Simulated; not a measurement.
Structure data:

```
W S
1.0
     3.18352    0.09948    0.00000
    -1.50560    2.70726    0.00000
     0.00000    0.00000   16.95058
W S
1 2
Direct
  0.33333 0.66667 0.50000
  0.66667 0.33333 0.40800
  0.66667 0.33333 0.59200
```

Q: Interpret the file: composition, symmetry and coordination.

A: Its composition is WS2. In the cell are 1 W, 2 S, which makes 1 formula unit. Each W has six S in a trigonal prismatic arrangement at 2.37 to 2.45 Å. S is linked to three W in a trigonal pyramidal arrangement at 2.37 to 2.45 Å. Some metal-metal contacts may not be counted. The contacts within bonding distance build WS2 layers parallel to (001).

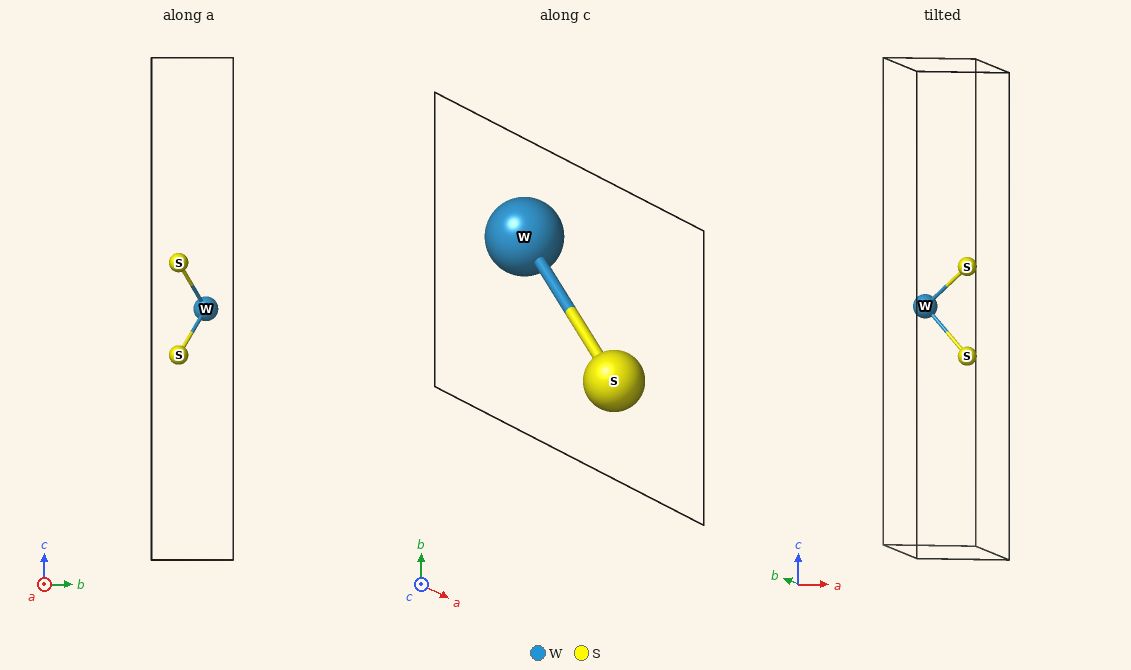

Drawn in the ball-and-stick manner and seen along the a axis, along the c axis and slightly off an axis. The lines enclose the simulation cell; boundary atoms appear with their images.

It goes back to a structure listed in the Materials Project. The cell was then strained or its atoms displaced on purpose. It went into a calculation with the program.

Run time: the r2SCAN single point behind this (3 atoms in its input) took 4.1 s (wall time) on one thread of AMD EPYC 9R45 (Zen 5), with a peak memory of 0.54 GiB. The host was shared with other jobs. The program was a development build.
